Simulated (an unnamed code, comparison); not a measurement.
System: B (orthorhombic gamma-B28), space group Pnnm (No. 58).

Method: density functional and related methods for the ideal system with static nuclei, beside a published experiment (unnamed code).

- method: LDA
- wave cutoff: 420 eV
- k mesh: 6x6x4

The measurement: X-ray diffraction; powder.

What does the calculation give for the comparison of calculated and measured values of the lattice constant? The cases: a; b; c.

The mean deviation, computed less measured, is −0.103 Å and the mean absolute deviation 0.103 Å; every computed value is too low. The largest miss is that of c: 6.822 computed against 6.987 Å measured. The values, computed (measured): a 4.983 (5.054); b 5.547 (5.620); c 6.822 (6.987).

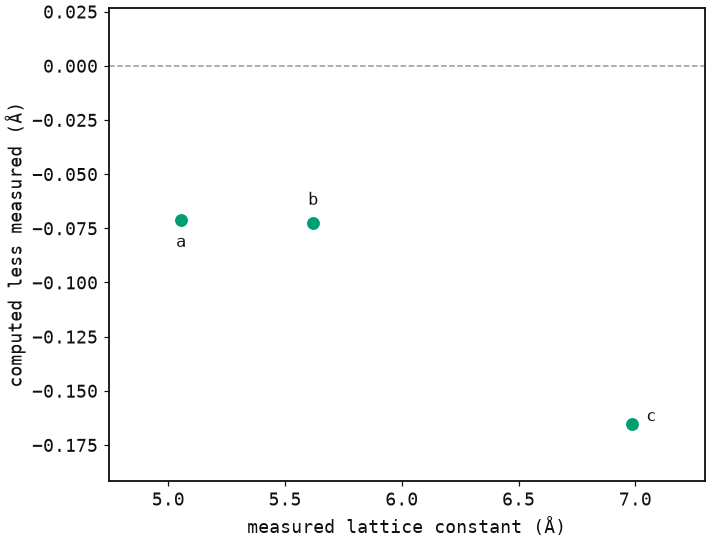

The deviations are plotted against the measured values.

Timing: 6 of the runs behind this (unnamed code; inputs of 28 atoms) took 8.7 s to 2 min of wall time each (median 98 s), on 8 threads of Intel Xeon at 2.5 GHz (Skylake/Cascade Lake). For example: LDA cell relaxation, 98 s. The hosts were shared, and the unnamed code was a development build.
